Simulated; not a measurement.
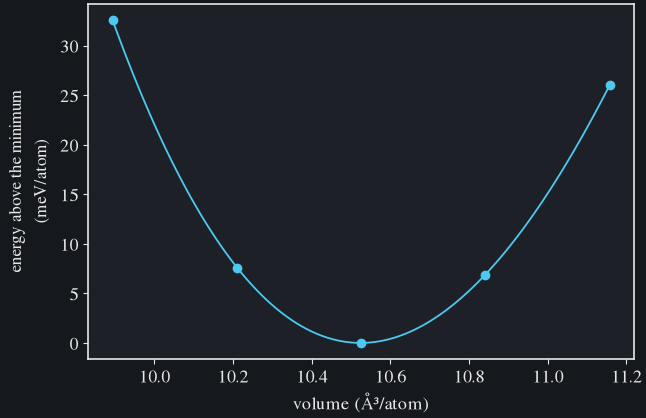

Figure. Energy above the minimum against volume for CoSi, space group P2_13 (No. 198).

A third-order Birch–Murnaghan fit gives V0 = 10.52 Å³/atom, B0 = 245 GPa and B′ = 4.8. The energy above the minimum is 32.6 meV/atom at volume 9.894 Å³/atom and 26.0 meV/atom at 11.157 Å³/atom; the lowest computed point is at volume 10.525 Å³/atom (0.0 meV/atom). The solid is metallic at every point.

Calculation: third-order Birch-Murnaghan fit to density functional energies at scaled volumes of the given relaxed cell, shape and atoms relaxed at each volume (as far as symmetry leaves them free); energies count from the fitted minimum; plane waves with PAW datasets, Γ-centred k mesh. Level: r2SCAN, no spin polarisation.

- wave cutoff: 500 eV
- k mesh: 8×8×8
- occupations: Gaussian
- smearing width: 0.1 eV

Cell as given: a = 4.383 Å, b = 4.383 Å, c = 4.383 Å, α = 90.00°, β = 90.00°, γ = 90.00°; 8 atoms.

Limits of the calculation: no spin polarisation, a magnetic state may lie lower.

One of the inputs:
```
crystal:
  lattice:
    - [4.438, 0.0, 0.0]
    - [0.0, 4.438, 0.0]
    - [0.0, 0.0, 4.438]
  atoms:
    - { symbol: Co, position: [0.14, 0.14, 0.14] }
    - { symbol: Co, position: [0.36, 0.86, 0.64] }
    - { symbol: Co, position: [0.64, 0.36, 0.86] }
    - { symbol: Co, position: [0.86, 0.64, 0.36] }
    - { symbol: Si, position: [0.843, 0.843, 0.843] }
    - { symbol: Si, position: [0.657, 0.157, 0.343] }
    - { symbol: Si, position: [0.343, 0.657, 0.157] }
    - { symbol: Si, position: [0.157, 0.343, 0.657] }
basis:
  ecutwfc: 500
kpoints:
  mp_grid: { grid: [8, 8, 8] }
hamiltonian:
  xc: r2scan
scf:
  occupations: { method: gaussian, width: 0.1 }
output:
  forces: true
  stress: true
  eigenvalues: true
relax:
  adjacent_minimum: "off"
  f_tol: 0.005
  max_steps: 80
  cell: { stress_tol: 0.05 }
```

Command:
```bash
dft run input.yaml --threads 2 --pin off --max-ram 5120MiB --backend cpu --events-out ev --progress --plain --runs-dir out
```

Wall time of the runs with 8 atoms in the input, where recorded: r2SCAN relaxation (4 runs), 73 s to 1.8 min each; r2SCAN cell relaxation, 2.8 min. They ran on 2 threads of Arm Neoverse V2. The times give a sense of scale, and aren't a controlled comparison. The hosts were shared, and the program was a development build.
